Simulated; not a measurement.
Consider SnO2.

Input

```
crystal:
  lattice:
    - [3.1838929844, 0.0, 0.0]
    - [-1.5919464922, 2.7573322074, 0.0]
    - [0.0, 0.0, 10.8772678319]
  atoms:
    - { symbol: Sn, position: [0.0, 0.0, 0.5] }
    - { symbol: Sn, position: [0.0, 0.0, 0.0] }
    - { symbol: O, position: [0.6666666667, 0.3333333333, 0.4085261166] }
    - { symbol: O, position: [0.6666666667, 0.3333333333, 0.0914738834] }
    - { symbol: O, position: [0.3333333333, 0.6666666667, 0.5914738834] }
    - { symbol: O, position: [0.3333333333, 0.6666666667, 0.9085261166] }
basis:
  ecutwfc: 500
kpoints:
  mp_grid: { grid: [12, 12, 2] }
hamiltonian:
  xc: r2scan
scf:
  occupations: { method: gaussian, width: 0.02 }
output:
  forces: true
  stress: true
  eigenvalues: true
  write_density: true
  write_potential: true
  elf: true
  volumetric_format: npy
relax:
  adjacent_minimum: "off"
  f_tol: 0.005
  max_steps: 80
  cell: { stress_tol: 0.05 }
```

Run with:

```sh
dft run input.yaml --threads 2 --pin off --max-ram 5120MiB --backend cpu --events-out ev --progress --plain --runs-dir out
```

Below, planes, directions and counts refer to the conventional cell (a = 3.19 Å, b = 3.19 Å, c = 11.11 Å, α = 90.00°, β = 90.00°, γ = 120.00°).

The fields are those of the run's last geometry, not of the input's.

Space group P6₃/mmc; a structure from a database of computed crystals, not necessarily the ambient phase.

The calculation used DFT r2SCAN, scalar-relativistic, plane waves, PAW.

> What will maps of the valence pseudo-density and electron localisation function show?

Sn–O (2.09 Å): ρ is about 0.63 e/Å³ halfway; the ELF peaks at about 0.80 in the valence shell of O, 0.6 Å from its nucleus, and is about 0.25 at the midpoint; no localised pair shows between them.

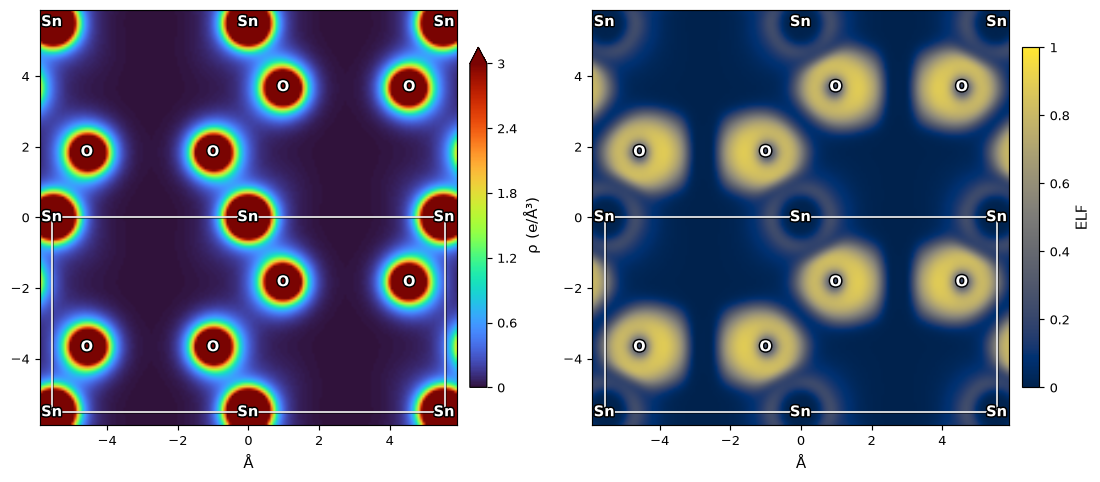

Computed valence pseudo-density and electron localisation function on the (110) plane of the conventional cell, in this order. 

In a PAW calculation such maps are meaningful between the atoms, not at the nuclei.
